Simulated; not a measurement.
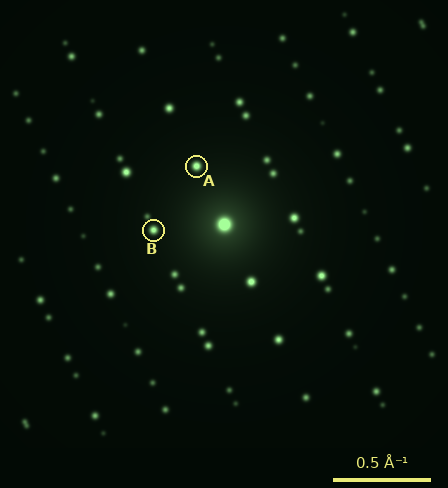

Simulated selected-area electron diffraction pattern (100 kV, kinematic approximation, thin crystal, B = 0.5 Å² for all atoms). Two individuals of a reflection twin are superposed (a geometric construction: whether this twin forms is not tested; the second individual is smaller and so fainter). Crystal: CuF2, space group P2_1/c (No. 14), a = 3.18 Å, b = 4.18 Å, c = 5.07 Å, β = 120.27°, zone axis [011]. Structure: the end point of a relaxation (final pressure about 20 GPa) with the program, DFT, PAW plane waves, r2scan.

In the first individual spot A is 0 -1 1 and spot B is 1 0 0.

Find the twin plane.

(01-1). The spot positions of the combined pattern are mirror-symmetric about the row through 0 1 -1 (d = 3.024 Å), which both individuals share, while a single individual has only symmetry 2 without that mirror line. Friedel's law adds a mirror line at right angles, along which no low-index reflection lies.

Which other reflections coincide?

Within the frame only the reflections of the common row coincide.

The run behind this (12 atoms in its input) took 14 min (wall time) on 2 threads of Intel Xeon 6975P-C (Granite Rapids), with a peak memory of 1.2 GiB. Command: `dft run input.yaml --threads 2 --pin off --max-ram 4096MiB --backend cpu --events-out ev --progress --plain --runs-dir out`. The host was shared with other jobs. The program was a development build.
